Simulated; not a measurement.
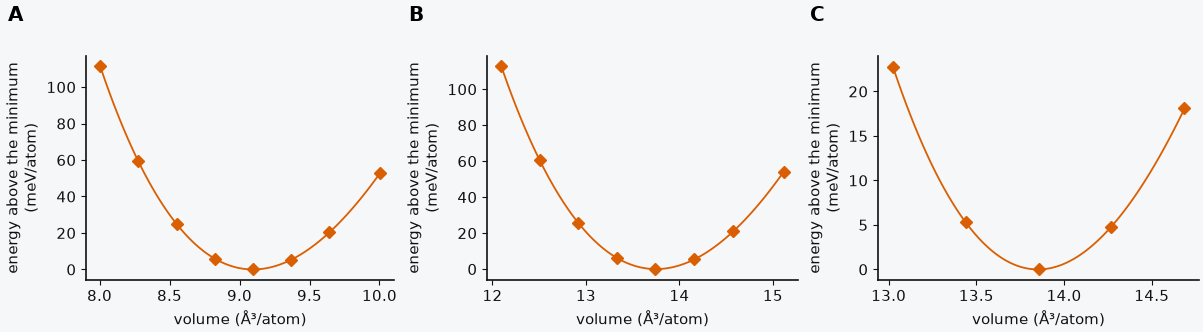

Each panel shows the energy above the minimum against volume for one of these solids: Al₂O₃, R3m (No. 160); Cu₃Sn, Fm-3m (No. 225); SnO₂, I4_1/amd (No. 141).

Method: third-order Birch-Murnaghan fit to density functional energies at scaled volumes of the given relaxed cell, shape and atoms relaxed at each volume (as far as symmetry leaves them free); energies count from the fitted minimum; plane waves with PAW datasets, Γ-centred k mesh. Level: PBEsol, no spin polarisation.

Q: Which panel belongs to which solid?

A: A is Al₂O₃ (energy above the minimum from 0.0 meV/atom to 111.4 meV/atom, V0 9.096 Å³/atom, B0 220 GPa); B is SnO₂ (energy above the minimum from −0.2 meV/atom to 112.7 meV/atom, V0 13.75 Å³/atom, B0 148 GPa); C is Cu₃Sn (energy above the minimum from 0.0 meV/atom to 22.8 meV/atom, V0 13.85 Å³/atom, B0 130 GPa).

Time and hardware: 21 of the runs behind this (inputs of 4 to 6 atoms) took 7.3 s to 2.8 min of wall time each (median 59 s), on 1 to 4 threads of various Arm Neoverse and Intel Xeon processors. The hosts were shared, so the times are rough. The program was a development build.
